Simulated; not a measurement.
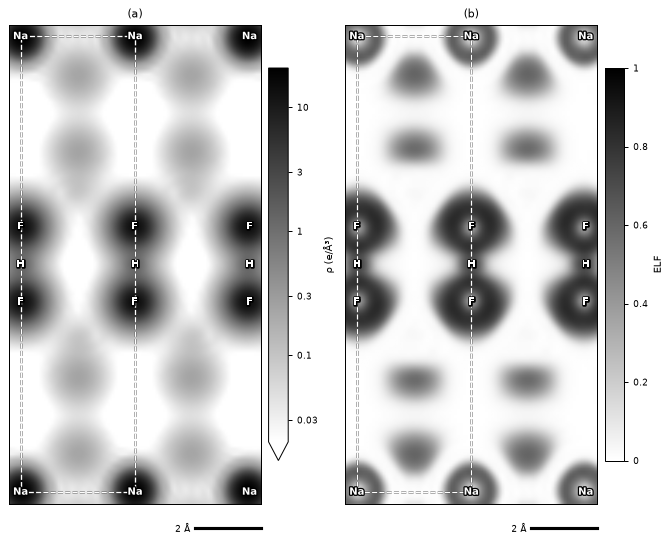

Figure 1: NaHF$_{2}$. (a) valence pseudo-density; (b) ELF on the (010) plane of the conventional cell.

Space group R-3m.

Theory: DFT PBE+D3(BJ), scalar-relativistic, plane waves, PAW.

In a PAW calculation such maps are meaningful between the atoms, not at the nuclei.

**What does the map show?**

The section cuts through Na, H and F sites. F–H (1.14 Å): ρ at the midpoint is about 2.8 e/Å³; the ELF peaks at about 0.80 between the atoms. Between the atoms the lowest density in this plane is 0.004 e/Å³. The features right at Na lie inside the PAW spheres, where the map follows smoothed inner orbitals and isn't to be read closely.

**Does the calculation make it a metal, or give it a gap?**

It is gapped, with a Kohn–Sham gap of 6.9 eV at the computed k-points, an upper bound to the gap of this method.

The PBE+D3(BJ) cell relaxation behind this (4 atoms in its input) took 14 s of wall time on one thread of Intel Xeon Platinum 8488C (Sapphire Rapids). The host was shared with other jobs. The program was a development build.
